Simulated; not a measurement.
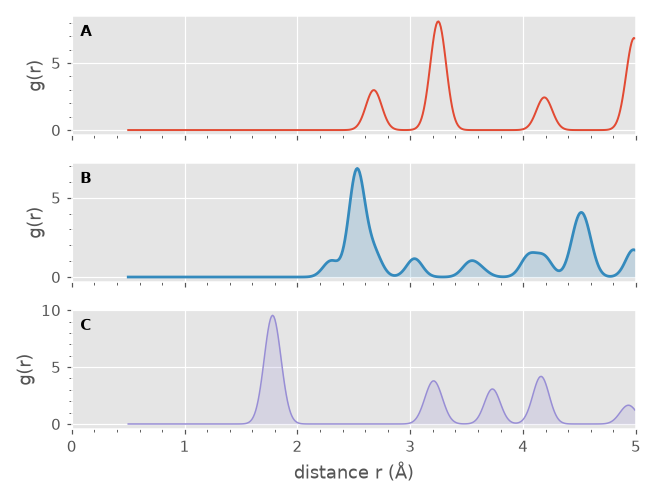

Calculated partial radial distribution functions of SiO₂, each distance broadened by a Gaussian of σ = 0.07 Å. It is based on the end point of a relaxation with DFT PBEsol, scalar-relativistic, plane waves, PAW; the starting structure was generated, so it need not be a known form of this composition.

```xyz
6
Lattice="4.1941 0.0000 0.0000 0.0000 4.1941 0.0000 0.0000 0.0000 2.6785" Properties=species:S:1:pos:R:3 pbc="T T T"
Si    0.0000    0.0000    0.0000
Si    2.0970    2.0970    1.3393
O     1.2836    1.2836    0.0000
O     0.8135    3.3806    1.3393
O     2.9105    2.9105    0.0000
O     3.3806    0.8135    1.3393
```

Question: Which pair of elements belongs to which panel?

Answer: panel A is Si–Si (first distance 2.68 Å); panel B is O–O (first distance 2.30 Å); panel C is Si–O (first distance 1.77 Å).

Question: Give the first two coordination shells of each pair (distances closer than 0.12 Å counted as one shell; neighbours averaged over all atoms of the first element).

Answer:
```tsv
pair	first shell (Å)	neighbours in it	second shell (Å)	neighbours in the second
Si–Si	2.68	2 Si per Si	3.25	8
O–O	2.30	1 O per O	2.53	8
Si–O	1.77–1.82	6 O per Si	3.18–3.24	8
```

Time and hardware: the PBEsol cell relaxation behind this (6 atoms in its input) took 21 s of wall time on one thread of Arm Neoverse V2, with a peak memory of 0.33 GiB. The command was `dft run input.yaml --threads 1 --pin off --max-ram 2560MiB --backend cpu --events-out ev --progress --plain --runs-dir out`. The host was shared, so the time is rough. The program was a development build.
